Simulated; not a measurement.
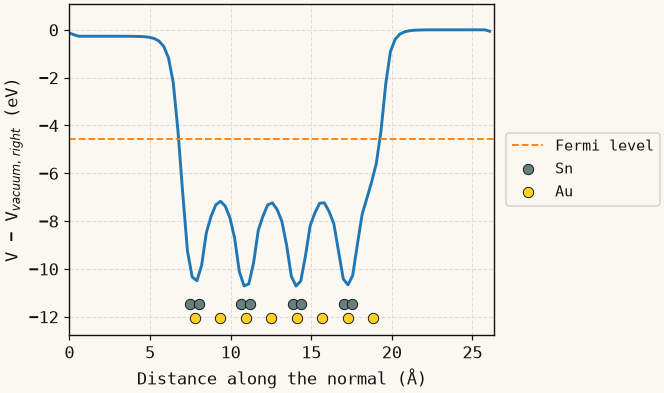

Plane-averaged electrostatic potential energy of an electron across the slab; circles at the bottom mark the heights of the atoms.

Input of the run:

```
crystal:
  lattice:
    - [4.414209875, 0.0, 0.0]
    - [-2.2071049375, 6.8381780717, 0.0]
    - [0.0, 0.0, 26.357922487]
  atoms:
    - { symbol: Sn, position: [0.1901096214, 0.3802192428, 0.2845444289] }
    - { symbol: Au, position: [0.8281315457, 0.6562630914, 0.2945656182] }
    - { symbol: Sn, position: [0.46615347, 0.9323069399, 0.3045868076] }
    - { symbol: Au, position: [0.6562630914, 0.3125261827, 0.3546927543] }
    - { symbol: Sn, position: [0.8463727128, 0.6927454255, 0.4047987011] }
    - { symbol: Au, position: [0.484394637, 0.9687892741, 0.4148198905] }
    - { symbol: Sn, position: [0.1224165613, 0.2448331226, 0.4248410798] }
    - { symbol: Au, position: [0.3125261827, 0.6250523654, 0.4749470266] }
    - { symbol: Sn, position: [0.5026358041, 0.0052716082, 0.5250529734] }
    - { symbol: Au, position: [0.1406577284, 0.2813154568, 0.5350741627] }
    - { symbol: Sn, position: [0.7786796527, 0.5573593053, 0.5450953521] }
    - { symbol: Au, position: [0.9687892741, 0.9375785481, 0.5952012989] }
    - { symbol: Sn, position: [0.1588988955, 0.3177977909, 0.6453072457] }
    - { symbol: Au, position: [0.7969208197, 0.5938416395, 0.655328435] }
    - { symbol: Sn, position: [0.434942744, 0.8698854881, 0.6653496244] }
    - { symbol: Au, position: [0.6250523654, 0.2501047309, 0.7154555711] }
basis:
  ecutwfc: 420
kpoints:
  mp_grid: { grid: [8, 5, 1] }
hamiltonian:
  xc: pbe
scf:
  occupations: { method: gaussian, width: 0.1 }
output:
  forces: true
  stress: true
  eigenvalues: true
  write_density: true
  write_potential: true
  elf: true
  volumetric_format: npy
efield:
  axis: 3
  dipole_correction: true
  ramp_width: 0.04
```

Run as:
```bash
dft run input.yaml --threads 2 --pin off --max-ram 5120MiB --backend cpu --events-out ev --progress --plain --runs-dir out
```

> What is the work function?

The work function is 4.56 eV at the right face and 4.29 eV at the left.

> How thick are slab and vacuum?

The outermost atoms are 11.4 Å apart, which leaves 15.0 Å of vacuum in a cell 26.4 Å high.

> Do the two faces differ, and what does that say about the slab's dipole?

The vacuum levels differ by 0.27 eV, so the slab carries a dipole along its normal.

The atoms aren't at rest in this cell (largest force 0.9 eV/Å), so the relaxed material can differ. Spin-orbit coupling is left out, which matters for Au.

Timing: the PBE single point behind this (16 atoms in its input) took 2 min (wall time) on 2 threads of Intel Xeon 6975P-C (Granite Rapids), with a peak memory of 2.8 GiB. The host was shared, so the time is rough. The program was a development build.
